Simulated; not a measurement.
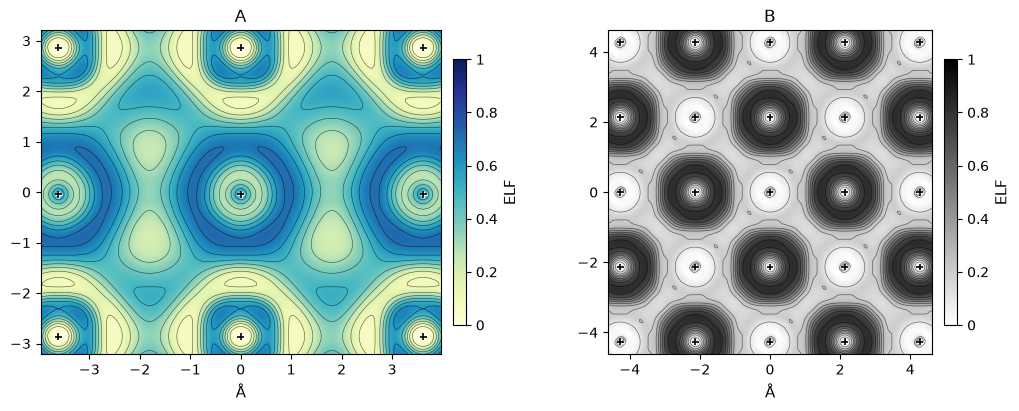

The ELF of 2 systems, each on a plane through atoms (crosses mark nuclei in the plane).

All numbers below come from an electronic-structure code, Kohn-Sham DFT of a periodic cell, PBE, built-in PAW.

System 1: GaN, the (001) plane of the conventional cell. Space group Fm-3m; a structure from a database of computed crystals, not necessarily the ambient phase.

System 2: TiSi, the (101) plane of the conventional cell. Space group Amm2; a structure from a database of computed crystals, not necessarily the ambient phase.

**Which map belongs to which system?**

Panel A is system 2, TiSi: the plane holds Ti and Si. Ti–Si (2.82 Å): the ELF peaks at about 0.70 in the valence shell of Si, 1.0 Å from its nucleus, and is about 0.35 at the midpoint. Panel B is system 1, GaN: the plane holds Ga and N. Ga–N (2.14 Å): the ELF peaks at about 0.85 in the valence shell of N, 0.7 Å from its nucleus, and is about 0.35 at the midpoint.

Of two timed runs behind this (PBE single point; inputs of 2 atoms), the shorter needed 0.8 s of wall time and the longer 3 s, on 2 threads of Arm Neoverse V2. The hosts were shared with other jobs. The program was a development build.
